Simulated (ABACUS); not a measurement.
Geometry relaxation of KF (part 3 of 3)

KF (2 atoms in the cell); Kohn-Sham DFT of a periodic cell, WC, PseudoDojo NC SR 0.4.1 PBEsol standard, no spin polarisation (ABACUS 3.10.1); cutoff 1142.88 eV, 7×7×7 k-mesh, fermi-dirac of 0.05 eV. The structure derives from an entry of the Crystallography Open Database.

Geometry of the input (Å; fractional positions):
```
0.0000  2.6719  2.6719
2.6719  0.0000  2.6719
2.6719  2.6719  0.0000
K  0.0000  0.0000  0.0000
F  0.5000  0.5000  0.5000
```

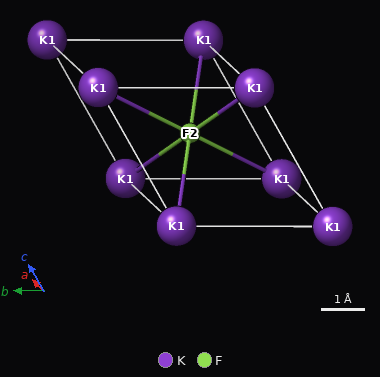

Fig. 1: The geometry at step 2 of the log (ball-and-stick view of the cell of the calculation, seen at an oblique angle; atoms are numbered from 1 in the order of the input).

## Log, continued
```
 Lattice vectors: (Cartesian coordinate: in unit of a_0)
            -0.000000           +2.663850           +2.663850
            +2.663850           +0.000000           +2.663850
            +2.663850           +2.663850           +0.000000
 Reciprocal vectors: (Cartesian coordinate: in unit of 2 pi/a_0)
            -0.187698           +0.187698           +0.187698
            +0.187698           -0.187698           +0.187698
            +0.187698           +0.187698           -0.187698

 -------------------------------------------
 STEP OF RELAXATION : 2
 -------------------------------------------

[... set-up of the moved cell ...]

 PW ALGORITHM --------------- ION=   2  ELEC=   1--------------------------------
 Notice: Threshold on eigenvalues was too large.
 hsover_error=0.160000 > DRHO=0.000002
 Origin diag ethr = 0.010000
 New diag ethr = 0.000000

 Density error is 0.000004296262
                          Error Threshold = 0.000000012227
----------------------------------------------------------
     Energy           Rydberg                 eV
----------------------------------------------------------
 E_KohnSham     -109.4880823582      -1489.6617831652
 E_Harris       -109.5000961225      -1489.8252388141
 E_Fermi        0.3837923127         5.2217623010
----------------------------------------------------------

[... 2 further cycles ...]
 PW ALGORITHM --------------- ION=   2  ELEC=   4--------------------------------

 Density error is 0.000000000635
                          Error Threshold = 0.000000000097
----------------------------------------------------------
     Energy           Rydberg                 eV
----------------------------------------------------------
 E_KohnSham     -109.4880841802      -1489.6618079546
 E_KS(sigma->0) -109.4880841802      -1489.6618079546
 E_Harris       -109.4882106557      -1489.6635287425
 E_band         -9.0641072615        -123.3235060390
 E_one_elec     -40.9685767711       -557.4060830372
 E_Hartree      28.1072091947        382.4181999263
 E_xc           -23.7874077573       -323.6442861489
 E_Ewald        -72.8393088465       -991.0296386947
 E_entropy(-TS) 0.0000000000         0.0000000000
 E_descf        0.0000000000         0.0000000000
 E_exx          0.0000000000         0.0000000000
 E_Fermi        0.3838764945         5.2229076530
----------------------------------------------------------

 charge density convergence is achieved
 final etot is -1489.66180795460 eV
 EFERMI = 5.22290765300 eV

 STATE ENERGY(eV) AND OCCUPATIONS    NSPIN == 1
[... levels at 5 further k points ...]

------------------------------------------------------------------------------------------
 TOTAL-FORCE (eV/Angstrom)
------------------------------------------------------------------------------------------
                        K1         0.0000000000         0.0000000000         0.0000000000
                        F1         0.0000000000         0.0000000000         0.0000000000
------------------------------------------------------------------------------------------

----------------------------------------------------------------
 TOTAL-STRESS (KBAR)
----------------------------------------------------------------
        -2.2601426420         0.0000000000         0.0000000000
         0.0000000000        -2.2601426420        -0.0000000000
         0.0000000000        -0.0000000000        -2.2601426420
----------------------------------------------------------------
 TOTAL-PRESSURE: -2.260143 KBAR

 Largest gradient in force is 0.000000 eV/A.
 Threshold is 0.010000 eV/A.

 Largest gradient in stress is 2.260143 kbar.
 Threshold is 0.500000 kbar.

 Relaxation is not converged yet!
DIRECT COORDINATES
    atom                   x                   y                   z     mag                  vx                  vy                  vz
taud_K1            0.0000000000        0.0000000000        0.0000000000  0.0000        0.0000000000        0.0000000000        0.0000000000
taud_F1            0.5000000000        0.5000000000        0.5000000000  0.0000        0.0000000000        0.0000000000        0.0000000000

                          Volume (Bohr^3) = 252.795387
                             Volume (A^3) = 37.460367

 Lattice vectors: (Cartesian coordinate: in unit of a_0)
            +0.000000           +2.655711           +2.655711
            +2.655711           +0.000000           +2.655711
            +2.655711           +2.655711           +0.000000
 Reciprocal vectors: (Cartesian coordinate: in unit of 2 pi/a_0)
            -0.188273           +0.188273           +0.188273
            +0.188273           -0.188273           +0.188273
            +0.188273           +0.188273           -0.188273

 -------------------------------------------
 STEP OF RELAXATION : 3
 -------------------------------------------

[... set-up of the moved cell ...]

 PW ALGORITHM --------------- ION=   3  ELEC=   1--------------------------------
 Notice: Threshold on eigenvalues was too large.
 hsover_error=0.160000 > DRHO=0.000002
 Origin diag ethr = 0.010000
 New diag ethr = 0.000000

 Density error is 0.000000012699
                          Error Threshold = 0.000000010439
----------------------------------------------------------
     Energy           Rydberg                 eV
----------------------------------------------------------
 E_KohnSham     -109.4874855692      -1489.6536634339
 E_Harris       -109.4880971071      -1489.6619838341
 E_Fermi        0.3918326166         5.3311562479
----------------------------------------------------------

[... 2 further cycles ...]
 PW ALGORITHM --------------- ION=   3  ELEC=   4--------------------------------

 Density error is 0.000000000007
                          Error Threshold = 0.000000000079
----------------------------------------------------------
     Energy           Rydberg                 eV
----------------------------------------------------------
 E_KohnSham     -109.4880971480      -1489.6619843899
 E_KS(sigma->0) -109.4880971480      -1489.6619843899
 E_Harris       -109.4881006717      -1489.6620323327
 E_band         -8.9752858241        -122.1150283861
 E_one_elec     -40.6087306583       -552.5101255004
 E_Hartree      27.9745505660        380.6132866861
 E_xc           -23.7913844135       -323.6983913314
 E_Ewald        -73.0625326422       -994.0667542443
 E_entropy(-TS) 0.0000000000         0.0000000000
 E_descf        0.0000000000         0.0000000000
 E_exx          0.0000000000         0.0000000000
 E_Fermi        0.3918401671         5.3312589772
----------------------------------------------------------

 charge density convergence is achieved
 final etot is -1489.66198438995 eV
 EFERMI = 5.33125897715 eV

 STATE ENERGY(eV) AND OCCUPATIONS    NSPIN == 1
[... levels at 5 further k points ...]

------------------------------------------------------------------------------------------
 TOTAL-FORCE (eV/Angstrom)
------------------------------------------------------------------------------------------
                        K1         0.0000000000         0.0000000000         0.0000000000
                        F1         0.0000000000         0.0000000000         0.0000000000
------------------------------------------------------------------------------------------

----------------------------------------------------------------
 TOTAL-STRESS (KBAR)
----------------------------------------------------------------
         0.6287428786        -0.0000000000         0.0000000000
        -0.0000000000         0.6287428786         0.0000000000
        -0.0000000000         0.0000000000         0.6287428786
----------------------------------------------------------------
 TOTAL-PRESSURE: 0.628743 KBAR

 Largest gradient in force is 0.000000 eV/A.
 Threshold is 0.010000 eV/A.

 Largest gradient in stress is 0.628743 kbar.
 Threshold is 0.500000 kbar.

 Relaxation is not converged yet!
DIRECT COORDINATES
    atom                   x                   y                   z     mag                  vx                  vy                  vz
taud_K1            0.0000000000        0.0000000000        0.0000000000  0.0000        0.0000000000        0.0000000000        0.0000000000
taud_F1            0.5000000000        0.5000000000        0.5000000000  0.0000        0.0000000000        0.0000000000        0.0000000000

                          Volume (Bohr^3) = 253.130963
                             Volume (A^3) = 37.510094

 Lattice vectors: (Cartesian coordinate: in unit of a_0)
            +0.000000           +2.656886           +2.656886
            +2.656886           +0.000000           +2.656886
            +2.656886           +2.656886           +0.000000
 Reciprocal vectors: (Cartesian coordinate: in unit of 2 pi/a_0)
            -0.188190           +0.188190           +0.188190
            +0.188190           -0.188190           +0.188190
            +0.188190           +0.188190           -0.188190

 -------------------------------------------
 STEP OF RELAXATION : 4
 -------------------------------------------

[... set-up of the moved cell ...]

 PW ALGORITHM --------------- ION=   4  ELEC=   1--------------------------------
 Notice: Threshold on eigenvalues was too large.
 hsover_error=0.160000 > DRHO=0.000006
 Origin diag ethr = 0.010000
 New diag ethr = 0.000000

 Density error is 0.000006206561
                          Error Threshold = 0.000000038299
----------------------------------------------------------
     Energy           Rydberg                 eV
----------------------------------------------------------
 E_KohnSham     -109.4880955101      -1489.6619621055
 E_Harris       -109.4738251077      -1489.4678033197
 E_Fermi        0.3907941670         5.3170274162
----------------------------------------------------------

[... 2 further cycles ...]
 PW ALGORITHM --------------- ION=   4  ELEC=   4--------------------------------

 Density error is 0.000000000600
                          Error Threshold = 0.000000000141
----------------------------------------------------------
     Energy           Rydberg                 eV
----------------------------------------------------------
 E_KohnSham     -109.4880981003      -1489.6619973471
 E_KS(sigma->0) -109.4880981003      -1489.6619973471
 E_Harris       -109.4880197085      -1489.6609307716
 E_band         -8.9882766088        -122.2917770791
 E_one_elec     -40.6607888496       -553.2184135288
 E_Hartree      27.9937298050        380.8742336204
 E_xc           -23.7908070781       -323.6905362813
 E_Ewald        -73.0302319776       -993.6272811574
 E_entropy(-TS) 0.0000000000         0.0000000000
 E_descf        0.0000000000         0.0000000000
 E_exx          0.0000000000         0.0000000000
 E_Fermi        0.3906847530         5.3155387631
----------------------------------------------------------

 charge density convergence is achieved
 final etot is -1489.66199734711 eV
 EFERMI = 5.31553876313 eV

 STATE ENERGY(eV) AND OCCUPATIONS    NSPIN == 1
 1/5 kpoint (Cartesian) = 0.00000 0.00000 0.00000 (3383 pws)
       1     -24.375191       0.005831
       2     -16.947562       0.005831
       3      -7.672933       0.005831
       4      -7.672933       0.005831
       5      -7.672933       0.005831
       6       1.539815       0.005831
       7       1.539815       0.005831
       8       1.539815       0.005831
       9       7.813487       0.000000
      10      12.292042       0.000000
      11      12.292042       0.000000
      12      12.292042       0.000000

 2/5 kpoint (Cartesian) = 0.02688 0.02688 0.02688 (3341 pws)
       1     -24.355723       0.046647
       2     -16.966137       0.046647
       3      -7.727277       0.046647
       4      -7.680074       0.046647
       5      -7.680074       0.046647
       6       1.357884       0.046647
       7       1.468441       0.046647
       8       1.468441       0.046647
       9       8.377893       0.000000
      10      11.987168       0.000000
      11      12.563307       0.000000
      12      12.563307       0.000000

 3/5 kpoint (Cartesian) = 0.05377 0.05377 0.05377 (3362 pws)
       1     -24.311484       0.046647
       2     -17.008463       0.046647
       3      -7.847918       0.046647
       4      -7.695881       0.046647
       5      -7.695881       0.046647
       6       1.006405       0.046647
       7       1.312463       0.046647
       8       1.312463       0.046647
       9       9.691958       0.000000
      10      11.678082       0.000000
      11      13.180704       0.000000
      12      13.180704       0.000000

 4/5 kpoint (Cartesian) = 0.08065 0.08065 0.08065 (3353 pws)
       1     -24.275489       0.046647
       2     -17.043012       0.046647
       3      -7.943176       0.046647
       4      -7.708323       0.046647
       5      -7.708323       0.046647
       6       0.762840       0.046647
       7       1.191454       0.046647
       8       1.191454       0.046647
       9      10.619563       0.000000
      10      12.088560       0.000000
      11      13.623699       0.000000
      12      13.623699       0.000000

 5/5 kpoint (Cartesian) = 0.00000 0.00000 0.05377 (3355 pws)
       1     -24.349651       0.034985
       2     -16.968495       0.034985
       3      -7.715436       0.034985
       4      -7.715436       0.034985
       5      -7.700680       0.034985
       6       1.233205       0.034985
       7       1.517402       0.034985
       8       1.517402       0.034985
       9       8.520663       0.000000
      10      11.603305       0.000000
      11      12.816803       0.000000
      12      12.816803       0.000000

------------------------------------------------------------------------------------------
 TOTAL-FORCE (eV/Angstrom)
------------------------------------------------------------------------------------------
                        K1         0.0000000000         0.0000000000         0.0000000000
                        F1         0.0000000000         0.0000000000         0.0000000000
------------------------------------------------------------------------------------------

----------------------------------------------------------------
 TOTAL-STRESS (KBAR)
----------------------------------------------------------------
         0.2057416139         0.0000000000         0.0000000000
        -0.0000000000         0.2057416139         0.0000000000
        -0.0000000000         0.0000000000         0.2057416139
----------------------------------------------------------------
 TOTAL-PRESSURE: 0.205742 KBAR

 Largest gradient in force is 0.000000 eV/A.
 Threshold is 0.010000 eV/A.

 Largest gradient in stress is 0.205742 kbar.
 Threshold is 0.500000 kbar.

 Relaxation is converged!

 --------------------------------------------
 !FINAL_ETOT_IS -1489.6619973471076719 eV
 --------------------------------------------
```

## Trajectory as extended XYZ (Å, eV, eV/Å), 4 frames, from step=0 to step=3
```
2
Lattice="0.0000 2.6719 2.6719 2.6719 0.0000 2.6719 2.6719 2.6719 0.0000" Properties=species:S:1:pos:R:3:forces:R:3 step=0 energy=-1489.66104 pressure_GPa=-0.50
K     0.0000    0.0000    0.0000    0.0000   0.0000   0.0000
F     2.6719    2.6719    2.6719    0.0000   0.0000   0.0000
2
Lattice="-0.0000 2.6639 2.6639 2.6639 0.0000 2.6639 2.6639 2.6639 0.0000" Properties=species:S:1:pos:R:3:forces:R:3 step=1 energy=-1489.66181 pressure_GPa=-0.23
K     0.0000    0.0000    0.0000    0.0000   0.0000   0.0000
F     2.6639    2.6639    2.6639    0.0000   0.0000   0.0000
2
Lattice="0.0000 2.6557 2.6557 2.6557 0.0000 2.6557 2.6557 2.6557 0.0000" Properties=species:S:1:pos:R:3:forces:R:3 step=2 energy=-1489.66198 pressure_GPa=0.06
K     0.0000    0.0000    0.0000    0.0000   0.0000   0.0000
F     2.6557    2.6557    2.6557    0.0000   0.0000   0.0000
2
Lattice="0.0000 2.6569 2.6569 2.6569 0.0000 2.6569 2.6569 2.6569 0.0000" Properties=species:S:1:pos:R:3:forces:R:3 step=3 energy=-1489.66200 pressure_GPa=0.02
K     0.0000    0.0000    0.0000    0.0000   0.0000   0.0000
F     2.6569    2.6569    2.6569    0.0000   0.0000   0.0000
```

## Results in brief

| quantity | value |
| --- | --- |
| outcome | converged |
| space group (tolerance 0.01 Å) | Fm-3m (225) |
| electrons treated | 16 |
| free energy | −1489.6620 eV |
| Fermi energy | 5.316 eV |
| gap on the k-point mesh | 6.27 eV |
| pressure | 0.02 GPa |
| final volume | 37.51 Å³ |
| largest force (length of the vector) at the end | under 0.001 eV/Å |
| final cell | a = 3.757 Å, b = 3.757 Å, c = 3.757 Å, α = 60.00°, β = 60.00°, γ = 60.00° |
| hardware | 4 threads of AMD EPYC (Zen 5), 16 GiB of memory available, shared host |
| wall time | 7.4 s (CPU time 28 s) |
| peak memory | 0.36 GiB |
